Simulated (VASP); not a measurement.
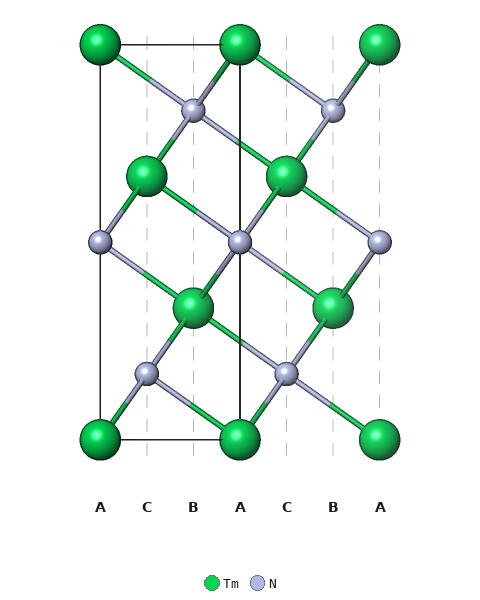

The picture looks along a close-packed row of the hexagonal mesh; [111] points upwards. The dashed lines mark the three columns A (0, 0), B (1/3, 2/3) and C (2/3, 1/3). The box is the hexagonal cell of the face-centred cubic lattice. The sequence starts with the first layer at or above the cell's origin.

TmN (space group Fm-3m, No. 225). Coordinates: an entry of the Crystallography Open Database, as set up for an electronic-structure calculation.

Read off the stacking sequence over one period.

Answer. Tm(A) – N(C) – Tm(B) – N(A) – Tm(C) – N(B) (six layers in 8.33 Å).

How are the N layers alone stacked?

Answer. N layers alone: CAB, the cubic close-packed type.

Which positions between or in the N layers do the other atoms fill?

Answer. Tm: three octahedral sites (per hexagonal cell).

Cost: the PBE single point behind this (2 atoms in its input) took 2.9 min on one MPI rank of Intel Xeon 6975P-C (Granite Rapids). Command: `mpirun -np 1 vasp_std > vasp.out`. The host was shared, so the time is rough.
